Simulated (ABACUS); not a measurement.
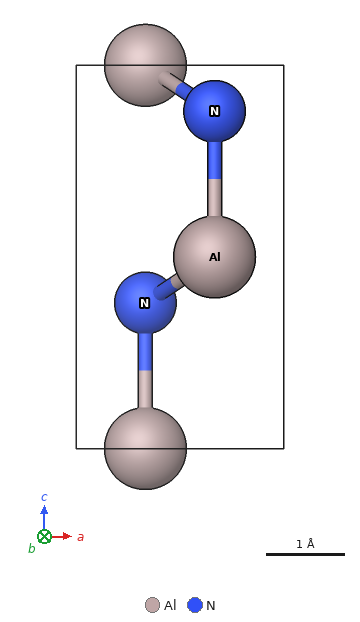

Figure 1. The structure as given in the input (ball-and-stick view of the cell of the calculation, along the b axis). An atom can appear more than once, as a periodic image. Near neighbours in the periodic cell (some may lie outside the picture): Al has 4 N at 1.87 Å; N has 4 Al at 1.87 Å.

# Single-point calculation at one volume of an equation of state of AlN (part 1 of 2)

System: AlN (4 atoms in the cell).
Method: Kohn-Sham DFT of a periodic cell, PBEsol, PseudoDojo NC SR 0.4.1 PBEsol standard, no spin polarisation (ABACUS 3.10.1).

The structure derives from an entry of the Crystallography Open Database. It belongs to a series of runs on one base structure; here: volume scaled by 0.96.

### Log
```
ABACUS v3.10.1

               Atomic-orbital Based Ab-initio Computation at UStc

 ------------------------------------------------------------------------------------

 READING GENERAL INFORMATION
                           global_out_dir = OUT.AlN/
                           global_in_card = INPUT
                               pseudo_dir = ./
                              orbital_dir =
                                    DSIZE = 4
                                    GSIZE = 1

 READING UNITCELL INFORMATION
                                    ntype = 2
                  lattice constant (Bohr) = 1.88973
              lattice constant (Angstrom) = 1

 READING ATOM TYPE 1
                               atom label = Al
                      L=0, number of zeta = 1
                      L=1, number of zeta = 1
                      L=2, number of zeta = 1
             number of atom for this type = 2

 READING ATOM TYPE 2
                               atom label = N
                      L=0, number of zeta = 1
                      L=1, number of zeta = 1
                      L=2, number of zeta = 1
             number of atom for this type = 2

                        TOTAL ATOM NUMBER = 4
DIRECT COORDINATES
    atom                   x                   y                   z     mag                  vx                  vy                  vz
taud_Al1            0.6666666667        0.3333333333        0.5000000000  0.0000        0.0000000000        0.0000000000        0.0000000000
taud_Al2            0.3333333333        0.6666666667        0.0000000000  0.0000        0.0000000000        0.0000000000        0.0000000000
taud_N1            0.6666666667        0.3333333333        0.8800000000  0.0000        0.0000000000        0.0000000000        0.0000000000
taud_N2            0.3333333333        0.6666666667        0.3800000000  0.0000        0.0000000000        0.0000000000        0.0000000000

                          Volume (Bohr^3) = 270.815
                             Volume (A^3) = 40.1306

 Lattice vectors: (Cartesian coordinate: in unit of a_0)
             +3.07093                  +0                  +0
             -1.53546             +2.6595                  +0
                   +0                  +0            +4.91368
 Reciprocal vectors: (Cartesian coordinate: in unit of 2 pi/a_0)
            +0.325635           +0.188005                  -0
                   -0            +0.37601                  -0
                   +0                  -0           +0.203513
 The esolver type has been set to : ksdft_pw

                PAO radial cut off (Bohr) = 7

 Read in pseudopotential file is Al.upf
                     pseudopotential type = NC
          exchange-correlation functional = PBESOL
                 nonlocal core correction = 1
                        valence electrons = 3
                                     lmax = 2
                           number of zeta = 2
                     number of projectors = 6
                           L of projector = 0
                           L of projector = 0
                           L of projector = 1
                           L of projector = 1
                           L of projector = 2
                           L of projector = 2
                PAO radial cut off (Bohr) = 7

 Read in pseudopotential file is N.upf
                     pseudopotential type = NC
          exchange-correlation functional = PBESOL
                 nonlocal core correction = 1
                        valence electrons = 5
                                     lmax = 1
                           number of zeta = 2
                     number of projectors = 4
                           L of projector = 0
                           L of projector = 0
                           L of projector = 1
                           L of projector = 1
     initial pseudo atomic orbital number = 16

 SETUP THE ELECTRONS NUMBER
            electron number of element Al = 3
      total electron number of element Al = 6
             electron number of element N = 5
       total electron number of element N = 10
            AUTOSET number of electrons:  = 16
                           occupied bands = 8
                                   NBANDS = 12
                                   NLOCAL = 36

 SETUP THE PLANE WAVE BASIS
 energy cutoff for charge/potential (unit:Ry) = 336
            fft grid for charge/potential = [ 36, 36, 60 ]
                        fft grid division = [ 1, 1, 1 ]
        big fft grid for charge/potential = [ 36, 36, 60 ]
                                     nbxx = 77760
                                     nrxx = 77760

 SETUP PLANE WAVES FOR CHARGE/POTENTIAL
                    number of plane waves = 28159
                         number of sticks = 769

 PARALLEL PW FOR CHARGE/POTENTIAL
     PROC   COLUMNS(POT)             PW
        1            769          28159
 --------------- sum -------------------
        1            769          28159
                            number of |g| = 1369
                                  max |g| = 30.3672
                                  min |g| = 0

----------- Double Check Mixing Parameters Begin ------------
mixing_type: broyden
mixing_beta: 0.7
mixing_gg0: 1
mixing_gg0_min: 0.1
mixing_ndim: 8
----------- Double Check Mixing Parameters End ------------

 LATTICE VECTORS: (CARTESIAN COORDINATE: IN UNIT OF A0)
             +3.07093                  +0                  +0
             -1.53546             +2.6595                  +0
                   +0                  +0            +4.91368
                       right hand lattice = 1
                                   NORM_A = 3.07093
                                   NORM_B = 3.07093
                                   NORM_C = 4.91368
                           ALPHA (DEGREE) = 90
                           BETA  (DEGREE) = 90
                           GAMMA (DEGREE) = 120

 The lattice vectors have been changed (STRU_SIMPLE.cif)

(for optimal symmetric configuration:)
                             BRAVAIS TYPE = 4
                     BRAVAIS LATTICE NAME = 04. Hexagonal cell
                                    ibrav = 4
                                    IBRAV = 4
                                  BRAVAIS = HEXAGONAL CELL
                       LATTICE CONSTANT A = 3.07093
                                C/A RATIO = 1.60006
Original cell was already a primitive cell.
                        ROTATION MATRICES = 24
              PURE POINT GROUP OPERATIONS = 6
                   SPACE GROUP OPERATIONS = 12
                                       C2 = 0
                                       C3 = 2
                                       C4 = 0
                                       C6 = 0
                                       S1 = 3
                                       S3 = 0
                                       S4 = 0
                                       S6 = 0
                              POINT GROUP = C_3v
                                       C2 = 1
                                       C3 = 2
                                       C4 = 0
                                       C6 = 2
                                       S1 = 6
                                       S3 = 0
                                       S4 = 0
                                       S6 = 0
               POINT GROUP IN SPACE GROUP = C_6v

 SETUP K-POINTS
                                    nspin = 1
                   Input type of k points = Monkhorst-Pack(Gamma)
                                   nkstot = 600
                       right hand lattice = 1
(for reciprocal lattice: )
                             BRAVAIS TYPE = 4
                     BRAVAIS LATTICE NAME = 04. Hexagonal cell
                                    ibrav = 4
                       right hand lattice = 1
(for k-lattice: )
                             BRAVAIS TYPE = 4
                     BRAVAIS LATTICE NAME = 04. Hexagonal cell
                                    ibrav = 4
                       right hand lattice = 1
                        ROTATION MATRICES = 24
                               nkstot_ibz = 56
K-POINTS REDUCTION ACCORDING TO SYMMETRY
     IBZ    DIRECT_X    DIRECT_Y    DIRECT_Z  WEIGHT  ibz2bz
       1  0.00000000  0.00000000  0.00000000  0.0017       0
       2 -0.10000000  0.10000000  0.00000000  0.0100       1
       3 -0.20000000  0.20000000  0.00000000  0.0100       2
       4 -0.30000000  0.30000000  0.00000000  0.0100       3
       5 -0.40000000  0.40000000  0.00000000  0.0100       4
       6  0.50000000  0.50000000  0.00000000  0.0050       5
       7 -0.10000000  0.20000000  0.00000000  0.0100      11
       8 -0.20000000  0.30000000  0.00000000  0.0200      12
       9 -0.30000000  0.40000000  0.00000000  0.0200      13
      10  0.50000000  0.40000000  0.00000000  0.0200      14
      11 -0.20000000  0.40000000  0.00000000  0.0100      22
      12  0.50000000  0.30000000  0.00000000  0.0200      23
      13  0.40000000  0.40000000  0.00000000  0.0100      24
      14  0.40000000  0.30000000  0.00000000  0.0100      33
      15  0.00000000  0.00000000  0.16666667  0.0033     100
      16 -0.10000000  0.10000000  0.16666667  0.0200     101
      17 -0.20000000  0.20000000  0.16666667  0.0200     102
      18 -0.30000000  0.30000000  0.16666667  0.0200     103
      19 -0.40000000  0.40000000  0.16666667  0.0200     104
      20  0.50000000  0.50000000  0.16666667  0.0100     105
      21 -0.10000000  0.20000000  0.16666667  0.0200     111
      22 -0.20000000  0.30000000  0.16666667  0.0400     112
      23 -0.30000000  0.40000000  0.16666667  0.0400     113
      24  0.50000000  0.40000000  0.16666667  0.0400     114
      25 -0.20000000  0.40000000  0.16666667  0.0200     122
      26  0.50000000  0.30000000  0.16666667  0.0400     123
      27  0.40000000  0.40000000  0.16666667  0.0200     124
      28  0.40000000  0.30000000  0.16666667  0.0200     133
      29  0.00000000  0.00000000  0.33333333  0.0033     200
      30 -0.10000000  0.10000000  0.33333333  0.0200     201
[... 26 further k points ...]

                               nkstot now = 56
[... K-POINTS DIRECT COORDINATES: 56 rows ...]

           k-point number in this process = 14
       minimum distributed K point number = 14
[... stars of the k points ...]

[... K-POINTS CARTESIAN COORDINATES: 14 rows ...]

[... K-POINTS DIRECT COORDINATES: 14 rows ...]

 SETUP PLANE WAVES FOR WAVE FUNCTIONS
     energy cutoff for wavefunc (unit:Ry) = 84
              fft grid for wave functions = [ 36, 36, 60 ]
                    number of plane waves = 4939
                         number of sticks = 253

 PARALLEL PW FOR WAVE FUNCTIONS
     PROC   COLUMNS(POT)             PW
        1            253           4939
 --------------- sum -------------------
        1            253           4939

 SETUP NONLOCAL PSEUDOPOTENTIALS IN PLANE WAVE BASIS
 Al non-local projectors:
 projector 1 L=0
 projector 2 L=0
 projector 3 L=1
 projector 4 L=1
 projector 5 L=2
 projector 6 L=2
 N non-local projectors:
 projector 1 L=0
 projector 2 L=0
 projector 3 L=1
 projector 4 L=1
      TOTAL NUMBER OF NONLOCAL PROJECTORS = 52

 Init Non-Local PseudoPotential table :
 Init Non-Local-Pseudopotential done.

                                     npwx = 3561

 Make real space PAO into reciprocal space.
       max mesh points in Pseudopotential = 701
     dq(describe PAO in reciprocal space) = 0.01
                                    max q = 1104

 number of pseudo atomic orbitals for Al is 2
WARNING: norm of atomic wavefunction # 1 of atomic type Al is 0.99922, renormalized
WARNING: norm of atomic wavefunction # 2 of atomic type Al is 0.98516, renormalized

 number of pseudo atomic orbitals for N is 2
WARNING: norm of atomic wavefunction # 2 of atomic type N is 0.999902, renormalized

 -------------------------------------------
 SELF-CONSISTENT
 -------------------------------------------
                                 init_chg = atomic

 PW ALGORITHM --------------- ION=   1  ELEC=   1--------------------------------

 Density error is 1.11497963862
                          Error Threshold = 0.01
----------------------------------------------------------
     Energy           Rydberg                 eV
----------------------------------------------------------
 E_KohnSham     -50.6544800124       -689.1895573962
 E_Harris       -46.0865110656       -627.0391514320
 E_Fermi        0.5992430546         8.1531200292
----------------------------------------------------------

 PW ALGORITHM --------------- ION=   1  ELEC=   2--------------------------------

 Density error is 0.394386887283
                          Error Threshold = 0.0069686227414
----------------------------------------------------------
     Energy           Rydberg                 eV
----------------------------------------------------------
 E_KohnSham     -50.9781221101       -693.5929340370
 E_Harris       -54.0660564311       -735.6064358522
 E_Fermi        0.8164846688         11.1088438254
----------------------------------------------------------

 PW ALGORITHM --------------- ION=   1  ELEC=   3--------------------------------

 Density error is 0.00452391784177
                          Error Threshold = 0.00246491804552
----------------------------------------------------------
     Energy           Rydberg                 eV
```

Command: `OMP_NUM_THREADS=1 mpirun -np 4 abacus > log`.
